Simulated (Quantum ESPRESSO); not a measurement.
# Energy of NbRu along an even scaling of the cell

System: NbRu (Pm-3m, 2 atoms in the cell).
Method: Kohn-Sham DFT of a periodic cell, PBE, SSSP 1.3 efficiency PBE, no spin polarisation (Quantum ESPRESSO 7.5).

The 7 runs differ only in the geometry, by an even scaling of the cell at fixed fractional positions. The structure derives from an entry of the Crystallography Open Database.

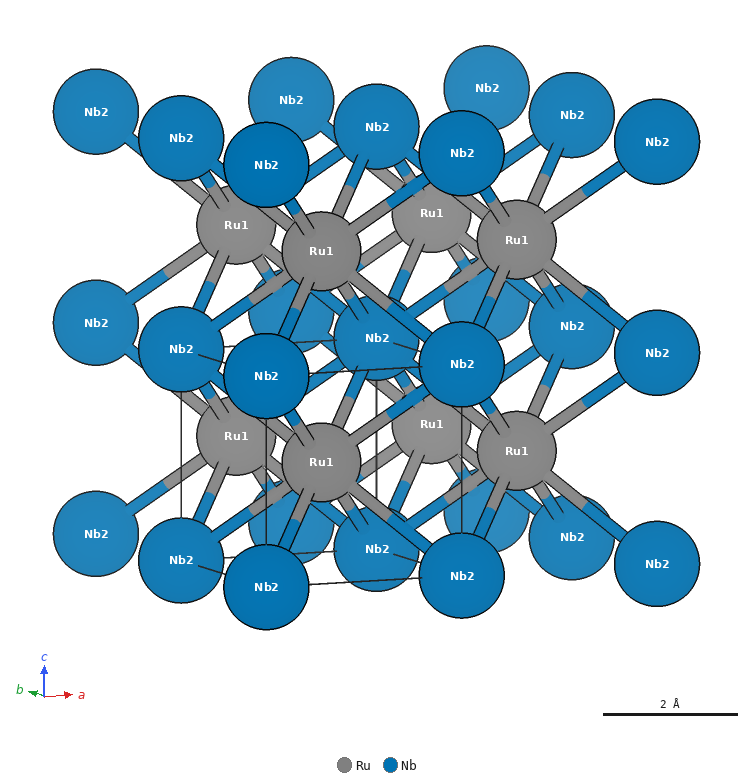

Figure 1. The structure of run 4 (ball-and-stick view of the cell of the calculation, repeated 2 × 2 × 2, seen slightly off an axis; atoms are numbered from 1 in the order of the input).

**Input of run 4**
```
&CONTROL
  calculation = 'scf'
  prefix = 'pwscf'
  outdir = './tmp'
  pseudo_dir = './pseudo'
  tprnfor = .true.
  tstress = .true.
  disk_io = 'nowf'
/
&SYSTEM
  ibrav = 0
  nat = 2
  ntyp = 2
  ecutwfc = 60
  ecutrho = 440
  nbnd = 22
  occupations = 'smearing'
  smearing = 'fd'
  degauss = 0.00367493
/
&ELECTRONS
  conv_thr = 4d-10
  electron_maxstep = 120
  mixing_beta = 0.5
/
ATOMIC_SPECIES
Ru   101.0700 Ru_ONCV_PBE-1.0.oncvpsp.upf
Nb    92.9064 Nb.pbe-spn-kjpaw_psl.0.3.0.UPF
CELL_PARAMETERS angstrom
   3.1840000000    0.0000000000    0.0000000000
   0.0000000000    3.1840000000    0.0000000000
   0.0000000000    0.0000000000    3.1840000000
ATOMIC_POSITIONS crystal
Ru     0.5000000000    0.5000000000    0.5000000000
Nb     0.0000000000    0.0000000000    0.0000000000
K_POINTS automatic
8 8 8 0 0 0
```

Command:
```bash
OMP_NUM_THREADS=1 pw.x -in pw.in > pw.out
```

Run 6 differs from it as follows:
```diff
-   3.1840000000    0.0000000000    0.0000000000
-   0.0000000000    3.1840000000    0.0000000000
-   0.0000000000    0.0000000000    3.1840000000
+   3.2258995418    0.0000000000    0.0000000000
+   0.0000000000    3.2258995418    0.0000000000
+   0.0000000000    0.0000000000    3.2258995418
```

**Results, with one run withheld**

| run | volume per atom (Å³) | free energy per atom, from the lowest run given (meV) | pressure (GPa) |
| --- | --- | --- | --- |
| 1 | 15.171 | 32.81 | 13.55 |
| 2 | 15.494 | 11.14 | 7.74 |
| 3 | 15.817 | 0.56 | 2.51 |
| 4 | 16.139 | 0.00 | −2.19 |
| 5 | 16.462 | 8.41 | −6.40 |
| 6 | 16.785 | ? | ? |
| 7 | 17.108 | 48.63 | −13.60 |

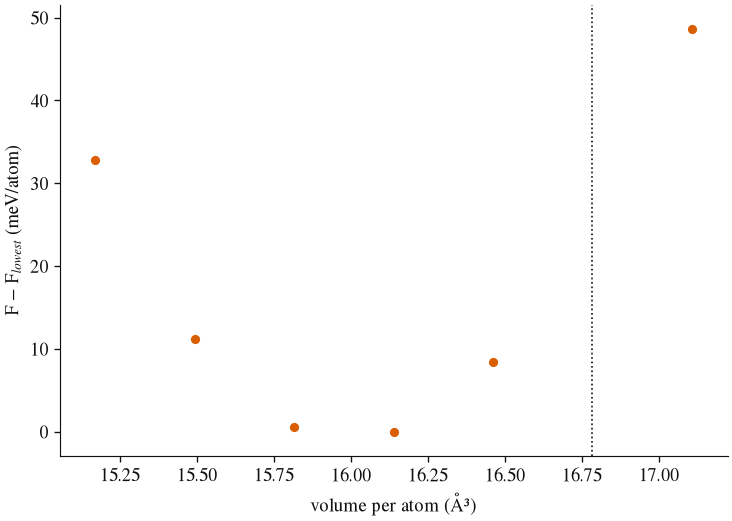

Figure 2. Free energy per atom of the runs given; the dotted line marks run 6.

Fit the runs given and predict run 6.

A cubic polynomial in V^(−2/3) (the Birch–Murnaghan form), fitted to the 6 runs given, misses them by at most 0.01 meV per atom. With x = V^(−2/3) − 0.15742 Å⁻², it reads F = −0.89496 − 200.28 x + 1.0465e+06 x² + 9.6731e+05 x³ (meV per atom). At run 6 it gives 24.88 meV per atom, and the run itself gives 24.89. The slope of the fit gives a pressure −dF/dV of −10.04 GPa there, and the run prints −10.20 GPa. The two needn't agree exactly: the fit is approximate, and the printed stress carries an error of its own. The fit has its minimum at 15.996 Å³ per atom, where V d²F/dV² gives 231 GPa: the bulk modulus at this level, since symmetry fixes the shape and the positions.

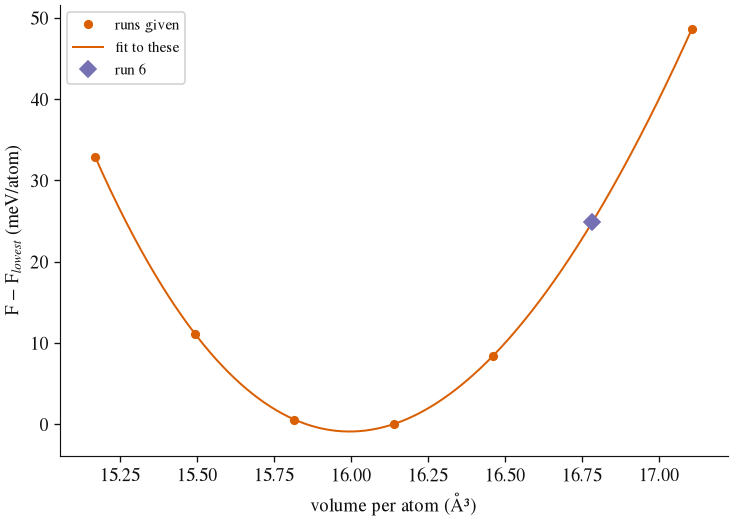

Figure 3. The fit and the withheld run.

**Some lines of the output (run 6)**
```
[...]
     total energy              =    -522.79141903 Ry
     total energy              =    -522.83178339 Ry
     total energy              =    -522.83244542 Ry
     total energy              =    -522.83272793 Ry
     total energy              =    -522.83278205 Ry
     total energy              =    -522.83275935 Ry
     total energy              =    -522.83277097 Ry
     total energy              =    -522.83277120 Ry
     total energy              =    -522.83277125 Ry
     the Fermi energy is    19.8406 ev
!    total energy              =    -522.83277125 Ry
     The total energy is F=E-TS. E is the sum of the following terms:
     Computing stress (Cartesian axis) and pressure
          total   stress  (Ry/bohr**3)                   (kbar)     P=     -101.99
```

Run times: 7 timed runs behind this (PBE single point; inputs of 2 atoms) took 18 to 24 s of wall time each (median 19 s), on one thread of Intel Xeon 6975P-C (Granite Rapids). The hosts were shared with other jobs.
